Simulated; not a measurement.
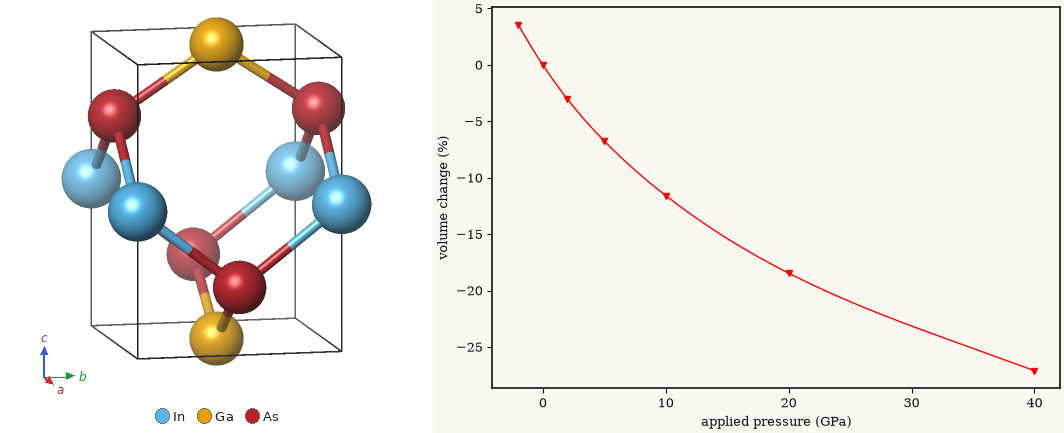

The figure shows the volume change against applied pressure for InGaAs₂, space group P-4m2 (No. 115). The conventional cell is drawn beside the plot.

Cell as given: a = 4.144 Å, b = 4.144 Å, c = 5.904 Å, α = 90.00°, β = 90.00°, γ = 90.00°; 4 atoms.

Calculation: volume, enthalpy and cell of a crystal along a series of hydrostatic pressures at zero temperature, keeping its symmetry; changes are against the given cell; the k mesh follows the cell and the gap; plane waves with PAW datasets, Γ-centred k mesh. Level: PBEsol, no spin polarisation.

```csv
setting,value
wave cutoff,420 eV
occupations,Gaussian
k mesh at zero pressure,10×10×8
smearing width at zero pressure,0.1 eV
```

**What does the volume change do across the range?**

It falls from 3.57 % at applied pressure −2 GPa to −27.11 % at 40 GPa.

Keep in mind: a crossing between the sampled k points may be missed; the gap is small or closes, and spin-orbit coupling could change it.

Cost: 7 timed runs behind this (inputs of 4 atoms) took 3.7 to 8 min of wall time each (median 4.6 min), on one thread of AMD EPYC (Zen 3) or Arm Neoverse V1. Of these: PBEsol cell relaxation, 3.7 min. The hosts were shared with other jobs. The program was a development build.
